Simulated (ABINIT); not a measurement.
## Run report: Ba, positron calculation (part 2 of 2)

Continued. System: Ba (Im-3m, 1 atom in the cell). Method: Kohn-Sham DFT of a periodic cell, LDA, JTH PAW LDA v2.0, no spin polarisation (ABINIT 10.8.3); cutoff 299.33 eV, 6×6×6 k-mesh, cold smearing of 0.136 eV. The structure derives from an entry of the Crystallography Open Database.

Geometry of the input (Å; fractional positions):
```
-2.5065  2.5065  2.5065
2.5065  -2.5065  2.5065
2.5065  2.5065  -2.5065
Ba 0.0000  0.0000  0.0000
```

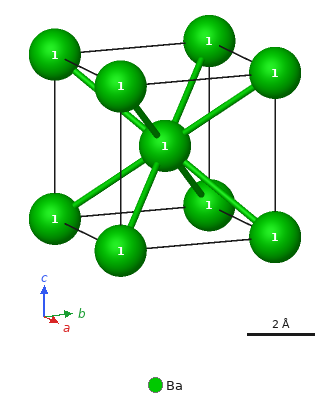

The input geometry (ball-and-stick view of the cell 2 times as large as that of the calculation, set on its symmetry axes, seen slightly off an axis; atoms are numbered from 1 in the order of the input). An atom can appear more than once, as a periodic image.

Log, continued:
```
 Mean square residual over all n,k,spin=   44.957E-09; max=  56.179E-07
 reduced coordinates (array xred) for    1 atoms
       0.000000000000      0.000000000000      0.000000000000
 rms dE/dt=  0.0000E+00; max dE/dt=  0.0000E+00; dE/dt below (all hartree)
    1       0.000000000000      0.000000000000      0.000000000000

 cartesian coordinates (angstrom) at end:
    1      0.00000000000000     0.00000000000000     0.00000000000000

 cartesian forces (hartree/bohr) at end:
    1     -0.00000000000000    -0.00000000000000    -0.00000000000000
 frms,max,avg= 0.0000000E+00 0.0000000E+00   0.000E+00  0.000E+00  0.000E+00 h/b

 cartesian forces (eV/Angstrom) at end:
    1     -0.00000000000000    -0.00000000000000    -0.00000000000000
 frms,max,avg= 0.0000000E+00 0.0000000E+00   0.000E+00  0.000E+00  0.000E+00 e/A
 length scales=  8.204029311400  8.204029311400  8.204029311400 bohr
              =  4.341385346228  4.341385346228  4.341385346228 angstroms
 Fermi (or HOMO) energy (hartree) =   0.06257   Average Vxc (hartree)=  -0.28964
 Eigenvalues (hartree) for nkpt=  16  k points:
 kpt#   1, nband=  9, wtk=  0.00463, kpt=  0.0000  0.0000  0.0000 (reduced coord)
  -1.00162   -0.44616   -0.44616   -0.44616   -0.04007    0.12633    0.12633    0.12633
   0.17974
      occupation numbers for kpt#   1
   2.00000    2.00000    2.00000    2.00000    2.00000    0.00000    0.00000    0.00000
   0.00000
 prteigrs : prtvol=0 or 1, do not print more k-points.

--- !EnergyTerms
iteration_state     : {dtset: 1, }
comment             : Components of total free energy in Hartree
kinetic             :  8.90120229773175E+00
hartree             :  4.28092253874231E+00
xc                  : -9.44070671050096E+00
Ewald energy        : -1.92080531278734E+01
psp_core            :  1.46478691250629E+00
local_psp           : -1.25597024960819E+01
PAW spherical_terms :  5.83877650121838E-01
internal            : -2.59776729353541E+01
'-kT*entropy'       : -5.57539418252082E-05
total_energy        : -2.59777286892959E+01
total_energy_eV     : -7.06890009157733E+02
...

--- !EnergyTermsDC
iteration_state     : {dtset: 1, }
comment             : '"Double-counting" decomposition of free energy'
band_energy         : -4.65365161045214E+00
Ewald energy        : -1.92080531278734E+01
psp_core            :  1.46478691250629E+00
xc_dc               : -5.64450326948127E+00
PAW spherical_terms :  2.06374408433293E+00
internal            : -2.59776770109676E+01
'-kT*entropy'       : -5.57539418252082E-05
total_energy_dc     : -2.59777327649095E+01
total_energy_dc_eV  : -7.06890120060827E+02
...

--- !EnergyTermsWithPAWCore
iteration_state     : {dtset: 1, }
comment             : 'Components of total free energy, including PAW core contributions'
Total energy        : -8.12939097449690E+03
Total energy DC     : -8.12939097857252E+03
Total energy (eV)   : -2.21211997751627E+05
Total energy DC (eV): -2.21211997862530E+05
...

 Cartesian components of stress tensor (hartree/bohr^3)
  sigma(1 1)=  4.19163641E-05  sigma(3 2)=  0.00000000E+00
  sigma(2 2)=  4.19163641E-05  sigma(3 1)=  0.00000000E+00
  sigma(3 3)=  4.19163641E-05  sigma(2 1)=  0.00000000E+00

-Cartesian components of stress tensor (GPa)         [Pressure= -1.2332E+00 GPa]
- sigma(1 1)=  1.23322201E+00  sigma(3 2)=  0.00000000E+00
- sigma(2 2)=  1.23322201E+00  sigma(3 1)=  0.00000000E+00
- sigma(3 3)=  1.23322201E+00  sigma(2 1)=  0.00000000E+00

================================================================================
== DATASET  2 ==================================================================

--- !DatasetInfo
iteration_state: {dtset: 2, }
dimensions: {natom: 1, nkpt: 1, mband: 1, nsppol: 1, nspinor: 1, nspden: 1, mpw: 384, }
cutoff_energies: {ecut:  11.0, pawecutdg:  22.0, }
electrons: {nelect:   1.00000000E+00, charge:   0.00000000E+00, occopt:   2.00000000E+00, tsmear:   1.00000000E-02, }
meta: {optdriver: 0, ionmov: 0, optcell: 0, iscf: 17, paral_kgb: 0, }
...

 mkfilename : getden/=0, take file _DEN from output of DATASET   1.

 Exchange-correlation functional for the present dataset will be:
  LDA: Perdew-Wang 92 LSD fit to Ceperley-Alder data - ixc=7
  J.P.Perdew and Y.Wang, PRB 45, 13244 (1992)

 Real(R)+Recip(G) space primitive vectors, cartesian coordinates (Bohr,Bohr^-1):
 R(1)= -4.7365985  4.7365985  4.7365985  G(1)=  0.0000000  0.1055610  0.1055610
 R(2)=  4.7365985 -4.7365985  4.7365985  G(2)=  0.1055610  0.0000000  0.1055610
 R(3)=  4.7365985  4.7365985 -4.7365985  G(3)=  0.1055610  0.1055610  0.0000000
 Unit cell volume ucvol=  4.2506928E+02 bohr^3
 Angles (23,13,12)=  1.09471221E+02  1.09471221E+02  1.09471221E+02 degrees

 Coarse grid specifications (used for wave-functions):

 getcut: wavevector=  0.0000  0.0000  0.0000  ngfft=  27  27  27
         ecut(hartree)=     11.000   => boxcut(ratio)=   2.12582

 Fine grid specifications (used for densities):

 getcut: wavevector=  0.0000  0.0000  0.0000  ngfft=  36  36  36
         ecut(hartree)=     22.000   => boxcut(ratio)=   2.07825

--- Pseudopotential description ------------------------------------------------
- pspini: atom type   1  psp file is ./Ba.LDA_PW-JTH.xml
 Pseudopotential format is: paw10
 basis_size (lnmax)=  6 (lmn_size= 18), orbitals=   0   0   1   1   2   2
 Spheres core radius: rc_sph= 2.31518568
 Shapefunction is SIN type: shapef(r)=[sin(pi*r/rshp)/(pi*r/rshp)]**2
 Radius for shape functions =  1.90897922
 Compensation charge density is not taken into account in XC energy/potential

--------------------------------------------------------------------------------

================================================================================

--- !BeginCycle
iteration_state: {dtset: 2, }
solver: {iscf: 17, nstep: 80, nline: 10, wfoptalg: 10, }
tolerances: {toldfe: 1.00E-07, }
...

     iter   Etot(hartree)      deltaE(h)  residm     nres2
 ETOT  1  -26.298493745554    -2.630E+01 1.883E-02 5.648E-02
 ETOT  2  -26.300347890629    -1.854E-03 5.490E-10 2.193E-02
 ETOT  3  -26.300347955061    -6.443E-08 6.956E-18 2.667E-04
 ETOT  4  -26.300347890872     6.419E-08 5.196E-21 1.269E-05

 At SCF step    4, etot is converged :
  for the second time, diff in etot=  6.419E-08 < toldfe=  1.000E-07

--- !ResultsGS
iteration_state: {dtset: 2, }
comment   : Summary of ground state results
lattice_vectors:
- [ -4.7365985,   4.7365985,   4.7365985, ]
- [  4.7365985,  -4.7365985,   4.7365985, ]
- [  4.7365985,   4.7365985,  -4.7365985, ]
lattice_lengths: [   8.20403,    8.20403,    8.20403, ]
lattice_angles: [109.471, 109.471, 109.471, ] # degrees, (23, 13, 12)
lattice_volume:   4.2506928E+02
convergence: {deltae:  6.419E-08, res2:  1.269E-05, residm:  5.196E-21, diffor:  0.000E+00, }
etotal    :  -2.63003479E+01
entropy   :   0.00000000E+00
fermie    :  -3.22615126E-01
cartesian_stress_tensor: null
pressure_GPa: null
xred      :
- [  0.0000E+00,   0.0000E+00,   0.0000E+00, Ba]
cartesian_forces: null
force_length_stats: {min: null, max: null, mean: null, }
...

 Integrated electronic density in atomic spheres:
 ------------------------------------------------
 Atom  Sphere_radius  Integrated_density
    1        2.31519          0.01655382

--------------------------------------------------------------------------------
 Results for electron-positron annihilation:

2 computations of positron lifetime have been performed (with different enhancement factors).

########## Lifetime computation 1

 # Zero-positron density limit of Arponen and Pajanne provided by Boronski & Nieminen
   Ref.: Boronski and R.M. Nieminen, Phys. Rev. B 34, 3820 (1986)
 # Enhancement factor of Boronski & Nieminen
   Ref.: Boronski and R.M. Nieminen, Phys. Rev. B 34, 3820 (1986)

 Positron lifetime                         (ps)   =  3.97157937E+02
 Positron lifetime with IPM for core elec. (ps)   =  3.98221540E+02
 Annihilation rate                         (ns-1) =  2.51789000E+00
 Annihilation rate with IPM for core elec. (ns-1) =  2.51116501E+00

 Annihilation rate core/valence decomposition:
   Core    contribution to ann.rate          (ns-1) =  4.19154580E-02
   Valence contribution to ann.rate          (ns-1) =  2.47597455E+00
   Core    contribution to ann.rate with IPM (ns-1) =  3.28886121E-02
   Valence contribution to ann.rate with IPM (ns-1) =  2.47827640E+00

 Annihilation rate PAW decomposition:
   Plane-wave contribution to ann.rate          (ns-1) =  2.49465333E+00
   Plane-wave valence contribution to ann.rate  (ns-1) =  2.48302269E+00
   On-site core contribution to ann.rate        (ns-1) =  3.02848236E-02
   On-site valence contribution to ann.rate     (ns-1) = -7.04814595E-03
   Plane-wave contribution to ann.rate with IPM (ns-1) =  2.49011589E+00
   Plane-wave core contrb. to ann.rate with IPM (ns-1) =  4.65524689E-03

########## Lifetime computation 2

 # Zero-positron density limit of Arponen and Pajanne provided by Boronski & Nieminen
   Ref.: Boronski and R.M. Nieminen, Phys. Rev. B 34, 3820 (1986)
 # Enhancement factor of Boronski & Nieminen IN THE RPA LIMIT
   Ref.: Boronski and R.M. Nieminen, Phys. Rev. B 34, 3820 (1986)

 Positron lifetime                         (ps)   =  3.06895034E+02
 Positron lifetime with IPM for core elec. (ps)   =  3.07526145E+02
 Annihilation rate                         (ns-1) =  3.25844309E+00
 Annihilation rate with IPM for core elec. (ns-1) =  3.25175604E+00

 Annihilation rate core/valence decomposition:
   Core    contribution to ann.rate          (ns-1) =  4.19466381E-02
   Valence contribution to ann.rate          (ns-1) =  3.21649645E+00
   Core    contribution to ann.rate with IPM (ns-1) =  3.28886121E-02
   Valence contribution to ann.rate with IPM (ns-1) =  3.21886743E+00

 Annihilation rate PAW decomposition:
   Plane-wave contribution to ann.rate          (ns-1) =  3.23520717E+00
   Plane-wave valence contribution to ann.rate  (ns-1) =  3.22354528E+00
   On-site core contribution to ann.rate        (ns-1) =  3.02847496E-02
   On-site valence contribution to ann.rate     (ns-1) = -7.04883442E-03
   Plane-wave contribution to ann.rate with IPM (ns-1) =  3.23070767E+00
   Plane-wave core contrb. to ann.rate with IPM (ns-1) =  4.65524689E-03

      (*) IPM=Independent particle Model

================================================================================

 ----iterations are completed or convergence reached----

 Mean square residual over all n,k,spin=   51.957E-22; max=  51.957E-22
 reduced coordinates (array xred) for    1 atoms
       0.000000000000      0.000000000000      0.000000000000
 rms dE/dt=  0.0000E+00; max dE/dt=  0.0000E+00; dE/dt below (all hartree)
    1       0.000000000000      0.000000000000      0.000000000000

 cartesian coordinates (angstrom) at end:
    1      0.00000000000000     0.00000000000000     0.00000000000000
 length scales=  8.204029311400  8.204029311400  8.204029311400 bohr
              =  4.341385346228  4.341385346228  4.341385346228 angstroms
 Fermi (or HOMO) energy (hartree) =  -0.32262   Average Vxc (hartree)=  -0.28868
 Eigenvalues (hartree) for nkpt=   1  k points:
 kpt#   1, nband=  1, wtk=  1.00000, kpt=  0.0000  0.0000  0.0000 (reduced coord)
  -0.32262

--- !EnergyTerms
iteration_state     : {dtset: 2, }
comment             : Components of total free energy in Hartree
kinetic             :  3.93350292410302E-02
local_psp           : -3.19784505872341E-01
PAW spherical_terms :  2.34911611155165E-03
positronic          : -2.78100360519758E-01
electronic          : -2.59777327649095E+01
electron_positron_interaction: -4.50664075317240E-02
total_energy        : -2.63008995329609E+01
total_energy_eV     : -7.15683935808141E+02
...

--- !EnergyTermsDC
iteration_state     : {dtset: 2, }
comment             : '"Double-counting" decomposition of free energy'
band_energy         : -3.22615125850311E-01
PAW spherical_terms :  0.00000000000000E+00
electron_positron_dc:  4.50664074196530E-02
positronic          : -2.77548718430659E-01
electronic          : -2.59777327649095E+01
electron_positron_interaction: -4.50664075317240E-02
total_energy_dc     : -2.63003478908718E+01
total_energy_dc_eV  : -7.15668924862185E+02
...

== END DATASET(S) ==============================================================
================================================================================

 -outvars: echo values of variables after computation  --------
            acell      8.2040293114E+00  8.2040293114E+00  8.2040293114E+00 Bohr
           etotal1    -2.5977732765E+01
           etotal2    -2.6300347891E+01
            fcart1    -0.0000000000E+00 -0.0000000000E+00 -0.0000000000E+00
            fcart2     9.9999999999E+99  9.9999999999E+99  9.9999999999E+99
            rprim     -5.7735026920E-01  5.7735026920E-01  5.7735026920E-01
                       5.7735026920E-01 -5.7735026920E-01  5.7735026920E-01
                       5.7735026920E-01  5.7735026920E-01 -5.7735026920E-01
           strten1     4.1916364105E-05  4.1916364105E-05  4.1916364105E-05
                       0.0000000000E+00  0.0000000000E+00  0.0000000000E+00
           strten2     9.9999999999E+99  9.9999999999E+99  9.9999999999E+99
                       9.9999999999E+99  9.9999999999E+99  9.9999999999E+99
 Calculation completed.
```

Launch command: `abinit run.abi > log 2>&1`.
